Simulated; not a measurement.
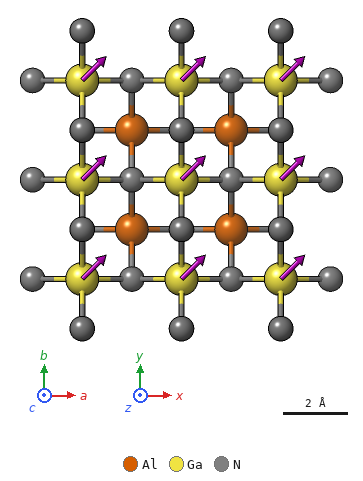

Energy scan for a crystal of AlGaN2 (P-4m2), in which Ga2 (one in each cell of 4 atoms) is moved along Cartesian [1 1 0], all else fixed. The picture shows the reference cell. The purple arrows give the direction of positive displacement. Style: ball-and-stick. Shown: the cell of the calculation, repeated 2 × 2 × 2 with one cell outlined, along the c axis.

Computed with an electronic-structure code, DFT r2SCAN, scalar-relativistic, plane waves, PAW. Settings: plane-wave cutoff 500 eV; k-point mesh 8 × 8 × 6; occupations gaussian; smearing width 0.05 eV; no spin polarisation. Energies (free energies at the smearing named) are counted from the cell as listed in its source, which wasn't relaxed.

Input
```yaml
crystal:
  lattice:
    - [3.1408770487, 0.0, 0.0]
    - [0.0, 3.1408770487, 0.0]
    - [0.0, 0.0, 4.42383794]
  atoms:
    - { symbol: Al, position: [0.5, 0.5, 0.5] }
    - { symbol: Ga, position: [0.0, 0.0, 0.0] }
    - { symbol: "N", position: [0.5, 0.0, 0.73826481] }
    - { symbol: "N", position: [0.0, 0.5, 0.26173519] }
basis:
  ecutwfc: 500
kpoints:
  mp_grid: { grid: [8, 8, 6] }
hamiltonian:
  xc: r2scan
scf:
  occupations: { method: gaussian, width: 0.05 }
output:
  forces: true
  stress: true
  eigenvalues: true
```

Command:
```bash
dft run input.yaml --threads 2 --pin off --max-ram 5120MiB --backend cpu --events-out ev --progress --plain --runs-dir out
```

### Predict the energy profile (the displacement: −0.600, −0.450, −0.300, −0.150, 0.000, 0.075, 0.150, 0.225, 0.300, 0.375, 0.450, 0.525, 0.600 Å).

```
displacement (Å)  ΔE (meV/cell)
          −0.600           1980
          −0.450           1216
          −0.300            575
          −0.150            149
           0.000              0
           0.075             38
           0.150            149
           0.225            330
           0.300            575
           0.375            873
           0.450           1216
           0.525           1589
           0.600           1980
```

Points that are alike by symmetry were computed once.

The lowest computed point lies at the displacement 0.00 Å (0 meV/cell). A fit over the points gives a curvature at zero of about 13 eV/Å². The well is symmetric. At the highest point the shortest interatomic distance is 1.68 Å, against 1.89 Å in the reference. The distortion takes the space group from P-4m2 to C2.

As a plot (hollow markers are points alike by symmetry):

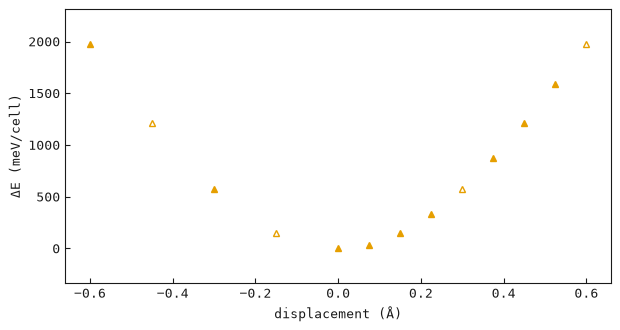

Timing: 8 of the runs behind this (r2SCAN single point; inputs of 4 atoms) took 10 to 14 s of wall time each (median 11 s), on 2 threads of Arm Neoverse V2. The hosts were shared, so the times are rough. The program was a development build.
